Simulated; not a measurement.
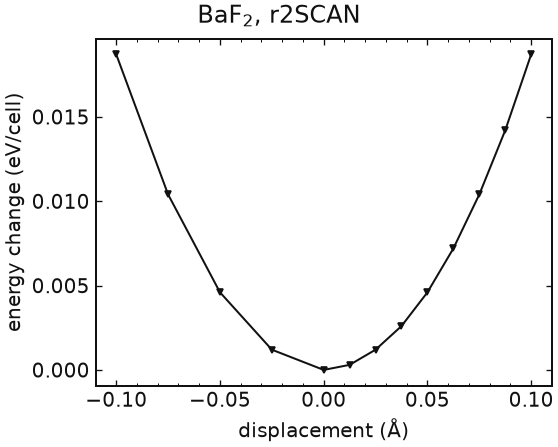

The plot gives the computed energy change against displacement for BaF₂, space group Fm-3m (No. 225).

The given structure:
```
CELL_PARAMETERS angstrom
0.00000 3.10005 3.10005
3.10005 0.00000 3.10005
3.10005 3.10005 0.00000
ATOMIC_POSITIONS crystal
Ba 0.00000 0.00000 0.00000
F 0.25000 0.25000 0.25000
F 0.75000 0.75000 0.75000
```

How it was computed, with an electronic-structure code: all atoms of one element of a crystal moved along a line, all else fixed, by plane-wave density functional theory with PAW datasets, free energies less that of the undisturbed cell; scalar-relativistic. Level: r2SCAN, no spin polarisation.

wave cutoff 500 eV; k mesh 6×6×6; occupations Gaussian; smearing width 0.05 eV; k shift (0, 0, 0) (mesh steps); start as given; moved element F; direction (0.7071, −0.7071, 0) (Cartesian unit vector).

The points at displacement −0.075, −0.025, 0.05 and 0.1 follow from computed ones by symmetry.

> Where is the energy change lowest, and are there other minima?

The lowest computed point is at displacement 0.0000 Å (0.0000 eV/cell), in a single well.

> What does the calculation give for the harmonic force constant k (E = k x²/2 near the start)?

3.69 eV/Å².

Keep in mind: reference crystal is not relaxed.

The computed values:

```csv
displacement (Å),energy change (eV/cell)
-0.1000,0.0187
-0.0750,0.0104
-0.0500,0.0046
-0.0250,0.0012
0.0000,0.0000
0.0125,0.0003
0.0250,0.0012
0.0375,0.0026
0.0500,0.0046
0.0625,0.0072
0.0750,0.0104
0.0875,0.0142
0.1000,0.0187
```

Timing: 9 of the runs behind this (r2SCAN single point; inputs of 3 atoms) took 3.7 to 15 s of wall time each (median 8.6 s), on one thread of Arm Neoverse V1 or virtual AMD Turin (Zen 5). Launch command: `dft run input.yaml --threads 1 --pin off --max-ram 2560MiB --backend cpu --events-out ev --progress --plain --runs-dir out`. The hosts were shared, so the times are rough. The program was a development build.
